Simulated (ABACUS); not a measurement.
**Single-point calculation, with input and output: CoO (part 2 of 2)**

CoO (2 atoms in the cell); Kohn-Sham DFT of a periodic cell, PBE, PseudoDojo NC SR 0.4.1 PBE standard, spin-polarised (ABACUS 3.10.1); cutoff 1319.75 eV, 11×11×11 k-mesh, fermi-dirac of 0.05 eV, collinear spins. The structure derives from an entry of the Crystallography Open Database. It belongs to a series of runs on one base structure; here: atoms moved at random by about 0.05 A.

Geometry of the input (Å; fractional positions):
```
0.0000  2.1315  2.1315
2.1315  0.0000  2.1315
2.1315  2.1315  0.0000
Co -0.0074  0.0083  0.0151
O  0.4971  0.5172  0.4953
```

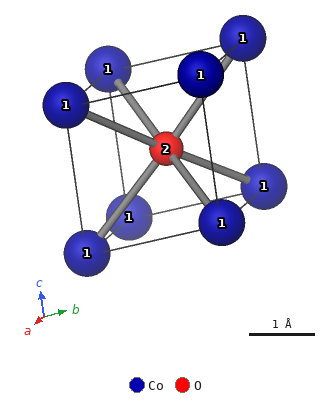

The structure (ball-and-stick view of the cell of the calculation, seen slightly off an axis; atoms are numbered from 1 in the order of the input).

The program's output, continued
```
----------------------------------------------------------
 E_KohnSham     -339.0666794649      -4613.2388426629
 E_Harris       -339.1798949830      -4614.7792188108
 E_Fermi        1.0410351725         14.1640101646
----------------------------------------------------------

 PW ALGORITHM --------------- ION=   1  ELEC=   5--------------------------------
          total magnetism (Bohr mag/cell) = 2.98202641113
       absolute magnetism (Bohr mag/cell) = 3.00327124619
                        nelec for spin up = 12.9910132056
                      nelec for spin down = 10.0089867944

 Density error is 0.000432962662288
                          Error Threshold = 5.26142827155e-06
----------------------------------------------------------
     Energy           Rydberg                 eV
----------------------------------------------------------
 E_KohnSham     -339.0667961756      -4613.2404305934
 E_Harris       -338.9349878432      -4611.4470862285
 E_Fermi        1.0357474232         14.0920666443
----------------------------------------------------------

 PW ALGORITHM --------------- ION=   1  ELEC=   6--------------------------------
          total magnetism (Bohr mag/cell) = 2.98730412636
       absolute magnetism (Bohr mag/cell) = 3.00855435173
                        nelec for spin up = 12.9936520632
                      nelec for spin down = 10.0063479368

 Density error is 1.95687628349e-05
                          Error Threshold = 1.88244635777e-06
----------------------------------------------------------
     Energy           Rydberg                 eV
----------------------------------------------------------
 E_KohnSham     -339.0668321103      -4613.2409195101
 E_Harris       -339.0333372586      -4612.7851986723
 E_Fermi        1.0374394362         14.1150876623
----------------------------------------------------------

 PW ALGORITHM --------------- ION=   1  ELEC=   7--------------------------------
          total magnetism (Bohr mag/cell) = 2.99038829316
       absolute magnetism (Bohr mag/cell) = 3.01207352044
                        nelec for spin up = 12.9951941466
                      nelec for spin down = 10.0048058534

 Density error is 2.63582316074e-06
                          Error Threshold = 8.50815775429e-08
----------------------------------------------------------
     Energy           Rydberg                 eV
----------------------------------------------------------
 E_KohnSham     -339.0668368143      -4613.2409835103
 E_Harris       -339.0685123992      -4613.2637810125
 E_Fermi        1.0384746661         14.1291726876
----------------------------------------------------------

 PW ALGORITHM --------------- ION=   1  ELEC=   8--------------------------------
          total magnetism (Bohr mag/cell) = 2.99049192186
       absolute magnetism (Bohr mag/cell) = 3.01224338086
                        nelec for spin up = 12.9952459609
                      nelec for spin down = 10.0047540391

 Density error is 6.02623389172e-07
                          Error Threshold = 1.14601006989e-08
----------------------------------------------------------
     Energy           Rydberg                 eV
----------------------------------------------------------
 E_KohnSham     -339.0668374330      -4613.2409919287
 E_Harris       -339.0645733631      -4613.2101876777
 E_Fermi        1.0385408165         14.1300727099
----------------------------------------------------------

 PW ALGORITHM --------------- ION=   1  ELEC=   9--------------------------------
          total magnetism (Bohr mag/cell) = 2.99042924998
       absolute magnetism (Bohr mag/cell) = 3.01216665316
                        nelec for spin up = 12.995214625
                      nelec for spin down = 10.004785375

 Density error is 4.7322576238e-07
                          Error Threshold = 2.62010169205e-09
----------------------------------------------------------
     Energy           Rydberg                 eV
----------------------------------------------------------
 E_KohnSham     -339.0668376638      -4613.2409950689
 E_Harris       -339.0677565785      -4613.2534975440
 E_Fermi        1.0385871689         14.1307033670
----------------------------------------------------------

 PW ALGORITHM --------------- ION=   1  ELEC=  10--------------------------------
          total magnetism (Bohr mag/cell) = 2.99041105803
       absolute magnetism (Bohr mag/cell) = 3.01213805132
                        nelec for spin up = 12.995205529
                      nelec for spin down = 10.004794471

 Density error is 5.15938290271e-07
                          Error Threshold = 2.05750331469e-09
----------------------------------------------------------
     Energy           Rydberg                 eV
----------------------------------------------------------
 E_KohnSham     -339.0668376928      -4613.2409954627
 E_Harris       -339.0667659040      -4613.2400187262
 E_Fermi        1.0385717956         14.1304942020
----------------------------------------------------------

 PW ALGORITHM --------------- ION=   1  ELEC=  11--------------------------------
          total magnetism (Bohr mag/cell) = 2.99039838349
       absolute magnetism (Bohr mag/cell) = 3.01212332088
                        nelec for spin up = 12.9951991917
                      nelec for spin down = 10.0048008083

 Density error is 5.22149307535e-07
                          Error Threshold = 2.05750331469e-09
----------------------------------------------------------
     Energy           Rydberg                 eV
----------------------------------------------------------
 E_KohnSham     -339.0668376932      -4613.2409954687
 E_Harris       -339.0667358872      -4613.2396103275
 E_Fermi        1.0385674901         14.1304356227
----------------------------------------------------------

 PW ALGORITHM --------------- ION=   1  ELEC=  12--------------------------------
          total magnetism (Bohr mag/cell) = 2.99038896782
       absolute magnetism (Bohr mag/cell) = 3.0121107996
                        nelec for spin up = 12.9951944839
                      nelec for spin down = 10.0048055161

 Density error is 5.33046308845e-07
                          Error Threshold = 2.05750331469e-09
----------------------------------------------------------
     Energy           Rydberg                 eV
----------------------------------------------------------
 E_KohnSham     -339.0668375644      -4613.2409937164
 E_Harris       -339.0665193496      -4613.2366641814
 E_Fermi        1.0385625215         14.1303680221
----------------------------------------------------------

 PW ALGORITHM --------------- ION=   1  ELEC=  13--------------------------------
          total magnetism (Bohr mag/cell) = 2.99033102749
       absolute magnetism (Bohr mag/cell) = 3.01204773405
                        nelec for spin up = 12.9951655137
                      nelec for spin down = 10.0048344863

 Density error is 5.81678982664e-08
                          Error Threshold = 2.05750331469e-09
----------------------------------------------------------
     Energy           Rydberg                 eV
----------------------------------------------------------
 E_KohnSham     -339.0668376465      -4613.2409948327
 E_Harris       -339.0652723879      -4613.2196983977
 E_Fermi        1.0385383959         14.1300397758
----------------------------------------------------------

 PW ALGORITHM --------------- ION=   1  ELEC=  14--------------------------------
          total magnetism (Bohr mag/cell) = 2.99040060209
       absolute magnetism (Bohr mag/cell) = 3.01211925338
                        nelec for spin up = 12.995200301
                      nelec for spin down = 10.004799699

 Density error is 7.77566630417e-09
                          Error Threshold = 2.52903905506e-10
----------------------------------------------------------
     Energy           Rydberg                 eV
----------------------------------------------------------
 E_KohnSham     -339.0668376647      -4613.2409950808
 E_KS(sigma->0) -339.0656872826      -4613.2253433297
 E_Harris       -339.0671994370      -4613.2459172458
 E_band         -22.1311304286       -301.1094770107
 E_one_elec     -153.4245732758      -2087.4484097689
 E_Hartree      91.3636105051        1243.0656927216
 E_xc           -64.4687837985       -877.1428027895
 E_Ewald        -212.5347903313      -2891.6841717416
 E_entropy(-TS) -0.0023007642        -0.0313035023
 E_descf        0.0000000000         0.0000000000
 E_exx          0.0000000000         0.0000000000
 E_Fermi        1.0385840644         14.1306611273
----------------------------------------------------------

 charge density convergence is achieved
 final etot is -4613.2409951 eV
 EFERMI = 14.130661127 eV

 STATE ENERGY(eV) AND OCCUPATIONS    NSPIN == 2
SPIN UP :
 1/167 kpoint (Cartesian) = 0.0000 0.0000 0.0000 (2085 pws)
       1       -82.6666    0.000751315
       2       -46.0152    0.000751315
       3       -46.0129    0.000751315
       4       -46.0119    0.000751315
       5       -6.08215    0.000751315
       6        10.5245    0.000751315
       7        10.5524    0.000751315
       8        10.6908    0.000751315
       9        10.8550    0.000751315
      10        10.8906    0.000751315
      11        11.1040    0.000751315
      12        11.1104    0.000751315
      13        11.1508    0.000751315
      14        15.0576    6.68102e-12
      15        30.8694        0.00000
      16        32.1053        0.00000
      17        32.1086        0.00000

 2/167 kpoint (Cartesian) = -0.021325 0.021325 0.021325 (2097 pws)
       1       -82.6663     0.00150263
       2       -46.0166     0.00150263
       3       -46.0140     0.00150263
       4       -46.0132     0.00150263
       5       -5.99715     0.00150263
       6        9.82238     0.00150263
       7        9.95426     0.00150263
       8        10.1770     0.00150263
       9        10.9234     0.00150263
      10        10.9358     0.00150263
      11        11.2342     0.00150263
      12        11.7155     0.00150263
      13        11.7642     0.00150263
      14        15.6320    1.36985e-16
      15        29.2318        0.00000
      16        31.7898        0.00000
      17        31.8228        0.00000

 3/167 kpoint (Cartesian) = -0.042650 0.042650 0.042650 (2106 pws)
       1       -82.6655     0.00150263
       2       -46.0237     0.00150263
       3       -46.0159     0.00150263
       4       -46.0143     0.00150263
       5       -5.76025     0.00150263
       6        8.74106     0.00150263
       7        9.24526     0.00150263
       8        9.30076     0.00150263
       9        11.0812     0.00150263
      10        11.0881     0.00150263
      11        11.4625     0.00150263
      12        12.5098     0.00150263
      13        12.5269     0.00150263
      14        16.8197    6.61057e-27
      15        27.0475        0.00000
      16        30.7440        0.00000
      17        30.7462        0.00000

 4/167 kpoint (Cartesian) = -0.063975 0.063975 0.063975 (2100 pws)
       1       -82.6646     0.00150263
       2       -46.0339     0.00150263
       3       -46.0174     0.00150263
       4       -46.0157     0.00150263
       5       -5.42738     0.00150263
       6        7.53692     0.00150263
       7        8.66232     0.00150263
       8        8.68445     0.00150263
       9        11.2862     0.00150263
      10        11.2922     0.00150263
      11        11.7063     0.00150263
      12        13.2139     0.00150263
      13        13.2188     0.00150263
      14        18.0047    3.36745e-37
      15        25.1744        0.00000
      16        29.3527        0.00000
      17        29.3578        0.00000

 5/167 kpoint (Cartesian) = -0.085301 0.085301 0.085301 (2102 pws)
       1       -82.6637     0.00150263
       2       -46.0433     0.00150263
       3       -46.0187     0.00150263
       4       -46.0170     0.00150263
       5       -5.09365     0.00150263
       6        6.56346     0.00150263
       7        8.25203     0.00150263
       8        8.26501     0.00150263
       9        11.4808     0.00150263
      10        11.4866     0.00150263
      11        11.9702     0.00150263
      12        13.7402     0.00150202
      13        13.7459     0.00150195
      14        18.8185    2.87752e-44
      15        23.9193    1.42580e-88
      16        28.2185        0.00000
      17        28.2272        0.00000

 6/167 kpoint (Cartesian) = -0.10663 0.10663 0.10663 (2102 pws)
       1       -82.6631     0.00150263
       2       -46.0489     0.00150263
       3       -46.0195     0.00150263
       4       -46.0178     0.00150263
       5       -4.87967     0.00150263
       6        6.01761     0.00150263
       7        8.04061     0.00150263
       8        8.05054     0.00150263
       9        11.5997     0.00150263
      10        11.6055     0.00150263
      11        12.1583     0.00150263
      12        14.0216     0.00135025
      13        14.0354     0.00130799
      14        19.1221    6.63836e-47
      15        23.3955    5.05098e-84
      16        27.5942        0.00000
      17        27.6061        0.00000

[... levels at 328 further k points ...]

------------------------------------------------------------------------------------------
 TOTAL-FORCE (eV/Angstrom)
------------------------------------------------------------------------------------------
                       Co1        -0.0217267347        -0.0320629770         0.0273301455
                        O1         0.0217267347         0.0320629770        -0.0273301455
------------------------------------------------------------------------------------------

----------------------------------------------------------------
 TOTAL-STRESS (KBAR)
----------------------------------------------------------------
       -19.1086924975        -0.7486898947         0.6712436717
        -0.7486898947       -17.2479087411         0.9514210580
         0.6712436717         0.9514210580       -18.2965126247
----------------------------------------------------------------
 TOTAL-PRESSURE: -18.217705 KBAR

 --------------------------------------------
 !FINAL_ETOT_IS -4613.2409950808278154 eV
 --------------------------------------------
```

Standard output
```
ABACUS v3.10.1

               Atomic-orbital Based Ab-initio Computation at UStc

%%%%%%%%%%%%%%%%%%%%%%%%%%%%%%%%%%%%%%%%%%%%%%%%%%%%%%%%%%%%%%%%%%%%%%%%%%%%%%%%%%%%%%%%%%%%%%%%%%%%%%%%%
 Warning: the number of valence electrons in pseudopotential > 9 for Co: [Ar] 3d7 4s2
 Pseudopotentials with additional electrons can yield (more) accurate outcomes, but may be less efficient.
 If you're confident that your chosen pseudopotential is appropriate, you can safely ignore this warning.
%%%%%%%%%%%%%%%%%%%%%%%%%%%%%%%%%%%%%%%%%%%%%%%%%%%%%%%%%%%%%%%%%%%%%%%%%%%%%%%%%%%%%%%%%%%%%%%%%%%%%%%%%

 UNIFORM GRID DIM        : 36 * 36 * 36
 UNIFORM GRID DIM(BIG)   : 36 * 36 * 36
 ---------------------------------------------------------
 Self-consistent calculations for electrons
 ---------------------------------------------------------
 SPIN    KPOINTS         PROCESSORS  THREADS
 2       1332            4           4
 ---------------------------------------------------------
 Use plane wave basis
 ---------------------------------------------------------
 ELEMENT NATOM       XC
 Co      1
 O       1
 ---------------------------------------------------------
 Initial plane wave basis and FFT box
 ---------------------------------------------------------
 -------------------------------------------
 SELF-CONSISTENT :
 -------------------------------------------
 START CHARGE      : atomic
 ITER      TMAG       AMAG        ETOT/eV          EDIFF/eV         DRHO
 DA1      2.65e+00   2.65e+00  -4.61250116e+03   0.00000000e+00   2.1928e-01
 DA2      2.96e+00   2.98e+00  -4.61320845e+03  -7.07291740e-01   2.1511e-02
 DA3      2.98e+00   3.00e+00  -4.61323642e+03  -2.79642563e-02   4.5929e-03
 DA4      3.00e+00   3.02e+00  -4.61323884e+03  -2.42606186e-03   1.2101e-03
 DA5      2.98e+00   3.00e+00  -4.61324043e+03  -1.58793046e-03   4.3296e-04
 DA6      2.99e+00   3.01e+00  -4.61324092e+03  -4.88916743e-04   1.9569e-05
 DA7      2.99e+00   3.01e+00  -4.61324098e+03  -6.40001863e-05   2.6358e-06
 DA8      2.99e+00   3.01e+00  -4.61324099e+03  -8.41839639e-06   6.0262e-07
 DA9      2.99e+00   3.01e+00  -4.61324100e+03  -3.14020938e-06   4.7323e-07
 DA10     2.99e+00   3.01e+00  -4.61324100e+03  -3.93822478e-07   5.1594e-07
 DA11     2.99e+00   3.01e+00  -4.61324100e+03  -6.01468817e-09   5.2215e-07
 DA12     2.99e+00   3.01e+00  -4.61324099e+03   1.75236010e-06   5.3305e-07
 DA13     2.99e+00   3.01e+00  -4.61324099e+03  -1.11629426e-06   5.8168e-08
 DA14     2.99e+00   3.01e+00  -4.61324100e+03  -2.48166792e-07   7.7757e-09
----------------------------------------------------------------
 TOTAL-STRESS (KBAR)
----------------------------------------------------------------
       -19.1086924975        -0.7486898947         0.6712436717
        -0.7486898947       -17.2479087411         0.9514210580
         0.6712436717         0.9514210580       -18.2965126247
----------------------------------------------------------------
 TOTAL-PRESSURE: -18.217705 KBAR
```
